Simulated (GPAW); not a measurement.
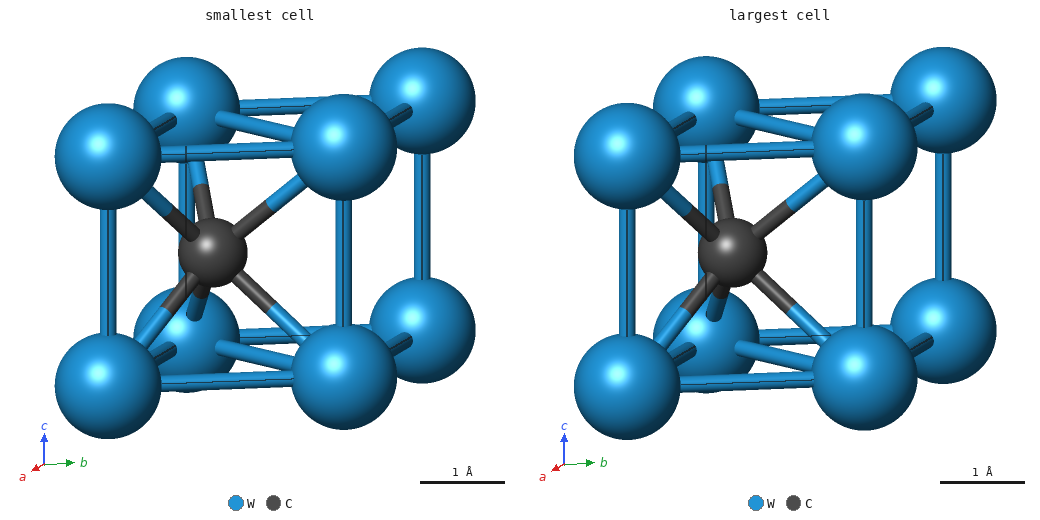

WC, tungsten carbide (WC) type, space group P-6m2 (No. 187), relaxed (cell and atoms, zero pressure) with five choices of dispersion term on top of PBEsol; the smallest and the largest of the relaxed conventional cells are drawn to one scale (sticks follow a distance rule). The start was a structure as deposited in the Crystallography Open Database.

Alike in all runs: GPAW 26.7.0; functional PBEsol; potentials PAW data sets generated in the run's folder for this functional; cutoff 800 eV; k mesh 9 × 9 × 8 on the run's cell of 2 atoms; occupations fermi-dirac, width 0.05 eV; no spin polarisation; no spin-orbit coupling. All runs are metallic.

```tsv
level	volume (Å³/atom)	a (Å)	c (Å)
D3(BJ)-ATM	10.14	2.885	2.813
D3(BJ)	?	?	?
none	10.28	2.898	2.825
D4	10.17	2.888	2.816
D3	10.18	2.886	2.821
```

What does D3(BJ) give?

Volume 10.10 Å³/atom; a 2.881 Å; c 2.810 Å. That is the smallest volume of all.

Order the levels by the relaxed volume, smallest first.

D3(BJ) (10.10 Å³/atom), D3(BJ)-ATM (10.14 Å³/atom), D4 (10.17 Å³/atom), D3 (10.18 Å³/atom), none (10.28 Å³/atom). Rows within a few tenths of a per cent can't be told apart.

Caveat: the grids may change between steps; pairwise dispersion terms can overbind metals strongly; spin-orbit coupling is left out, which matters for W, if less for volumes and forces than for levels.

Run times: 5 timed runs behind this (inputs of 2 atoms) needed 53 to 99 s of wall time each (median 67 s), on one thread of Arm Neoverse V1. For example: PBEsol cell relaxation, 53 s; PBEsol+D3(BJ) cell relaxation, 65 s; PBEsol+D3 cell relaxation, 75 s; PBEsol+D4 cell relaxation, 99 s. Each time covers all that its run computed. The hosts were shared with other jobs.
